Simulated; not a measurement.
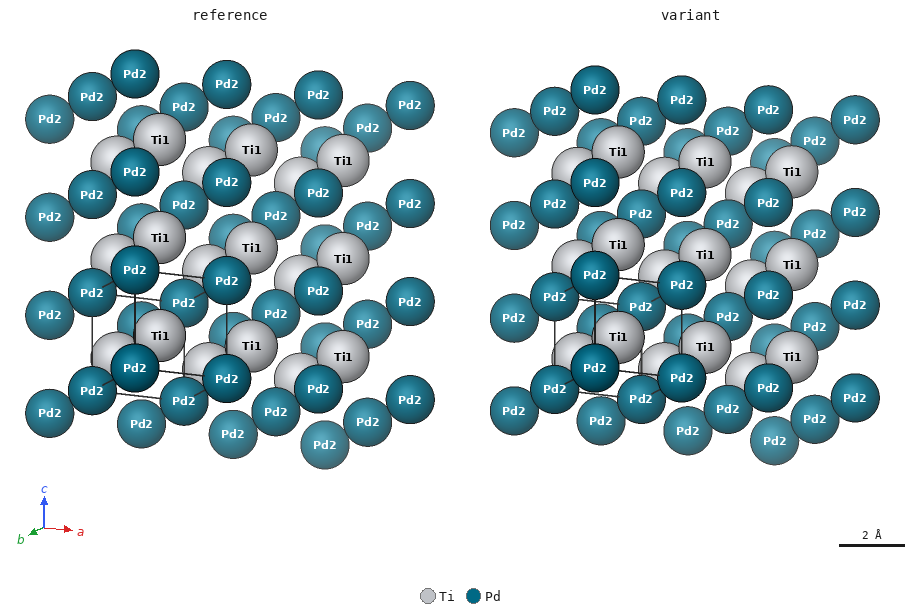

Left: solid TiPd (set up in Pm-3m). Right: the same structure after one change, at the same scale. Style: spheres-only. Shown: the cell of the calculation, repeated 3 × 2 × 3 with one cell outlined, from a free direction.

These are results of an electronic-structure code, DFT r2SCAN, scalar-relativistic, plane waves, PAW, not measurements. (plane-wave cutoff 500 eV; k-point mesh 14 × 14 × 14; occupations gaussian; smearing width 0.1 eV; no spin polarisation)

The crystal is put under a hydrostatic pressure of 40 GPa. Cell and atoms are relaxed at that pressure.

How do the computed properties respond?

Answer. It costs 259 meV per atom. Pressure: 0.0 GPa before, 40.0 GPa after. Both are metals. The volume changes by −15.4 %, with a = b = c 3.155 → 2.984 Å (−5.4 %). No atom moves by more than 0.005 Å relative to the cell. Among the bonded contacts that change: Pd–Ti 2.733 → 2.584 Å. The space group stays Pm-3m (No. 221).

Of two of the runs behind this (inputs of 2 atoms), the shorter needed 37 s of wall time and the longer 56 s, on one thread of Arm Neoverse N1 or Arm Neoverse V2. Among them: r2SCAN cell relaxation, 37 s. The hosts were shared, so the times are rough. The program was a development build.
